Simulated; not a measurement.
System: Al (space group P6_3/mmc).

Computed with an electronic-structure code: plane-wave DFT, no spin polarisation; energies at scaled volumes of the given cell, shape and fractions fixed, counted from the fit's minimum, third-order Birch-Murnaghan fit. All runs: no spin polarisation.

- k mesh: 11×11×3
- occupations: Fermi–Dirac
- smearing width: 0.05 eV
- potentials: built-in PAW

Settings that differ: r2SCAN: density cutoff 2000 eV, wave cutoff 500 eV; LDA: density cutoff 1680 eV, wave cutoff 420 eV.

What does the calculation give for the energy against volume, with one curve for each functional? The cases: r2SCAN; LDA.

The fitted equilibrium volumes, smallest first, are LDA 15.894, r2SCAN 15.977 Å³/atom. The fitted bulk moduli, smallest first, are LDA 81.6, r2SCAN 89.9 GPa.

r2SCAN:
```json
{"volume (Å³/atom)": "14.94", "energy (meV/atom)": "21.35"}
{"volume (Å³/atom)": "15.26", "energy (meV/atom)": "9.87"}
{"volume (Å³/atom)": "15.58", "energy (meV/atom)": "2.94"}
{"volume (Å³/atom)": "15.90", "energy (meV/atom)": "0.11"}
{"volume (Å³/atom)": "16.21", "energy (meV/atom)": "0.95"}
{"volume (Å³/atom)": "16.53", "energy (meV/atom)": "5.06"}
{"volume (Å³/atom)": "16.85", "energy (meV/atom)": "12.09"}
```

LDA:
```json
{"volume (Å³/atom)": "14.94", "energy (meV/atom)": "16.18"}
{"volume (Å³/atom)": "15.26", "energy (meV/atom)": "6.91"}
{"volume (Å³/atom)": "15.58", "energy (meV/atom)": "1.66"}
{"volume (Å³/atom)": "15.90", "energy (meV/atom)": "0.00"}
{"volume (Å³/atom)": "16.21", "energy (meV/atom)": "1.58"}
{"volume (Å³/atom)": "16.53", "energy (meV/atom)": "6.07"}
{"volume (Å³/atom)": "16.85", "energy (meV/atom)": "13.22"}
```

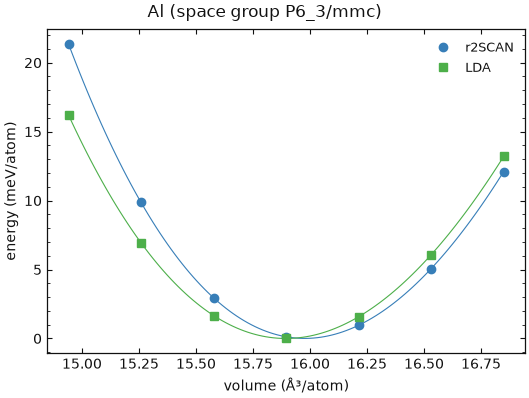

Limits of the calculation: the atomic fractions, and in a volume scan the shape, are frozen while scaling, which makes layered, chain and framework solids too stiff.

Wall times with 4 atoms in the input: LDA single point (7 runs), 1.2 to 2.1 s each; r2SCAN single point (7 runs), 3.3 to 4.5 s each; LDA equation of state, 11 s; r2SCAN equation of state, 26 s. They ran on 2 threads of Arm Neoverse V1. This isn't a like-for-like benchmark. The hosts were shared, so the times are rough. The program was a development build.
